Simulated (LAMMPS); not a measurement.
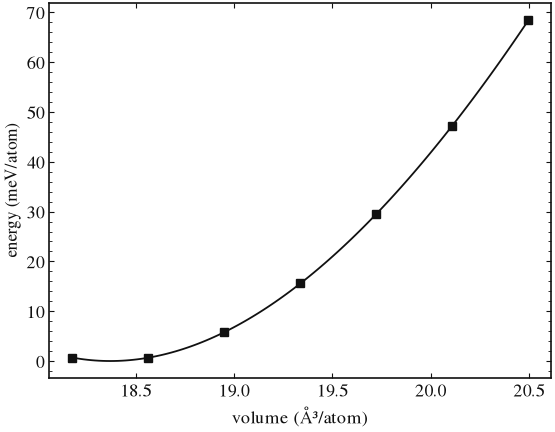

The figure shows the energy against volume for Zr₂Cu, space group I4/mmm (No. 139).

Structure:
```yaml
crystal:
  lattice:
    - [-1.61084, 1.61084, 5.58908]
    - [1.61084, -1.61084, 5.58908]
    - [1.61084, 1.61084, -5.58908]
  atoms:
    - { symbol: Zr, position: [0.65373, 0.65373, 0.00000] }
    - { symbol: Zr, position: [0.34627, 0.34627, 0.00000] }
    - { symbol: Cu, position: [0.00000, 0.00000, 0.00000] }
```

Method: interatomic potential or force field; energies at scaled volumes of the given cell, shape and fractions fixed unless a setting frees them, counted from the fit's minimum, third-order Birch-Murnaghan fit (LAMMPS 22 Jul 2025 update 4).

```csv
setting,value
method,EAM
potentials,Zhou04_create_eam
```

From this curve and the settings, what does the calculation give for the pressure at the same points?

The pressure falls from 1.23 GPa at volume 18.18 Å³/atom to −9.48 GPa at 20.50 Å³/atom, and changes sign near 18.38 Å³/atom.

```
volume (Å³/atom)  pressure (GPa)
           18.18            1.23
           18.56           -1.07
           18.95           -3.10
           19.34           -4.93
           19.72           -6.57
           20.11           -8.05
           20.50           -9.48
```

Note: cross terms by mixing rule; the atomic fractions, and in a volume scan the shape, are frozen while scaling, which makes layered, chain and framework solids too stiff.

The LAMMPS run behind this took 0.08 s of wall time on one thread of Arm Neoverse V2. The host was shared with other jobs, which can slow a run.
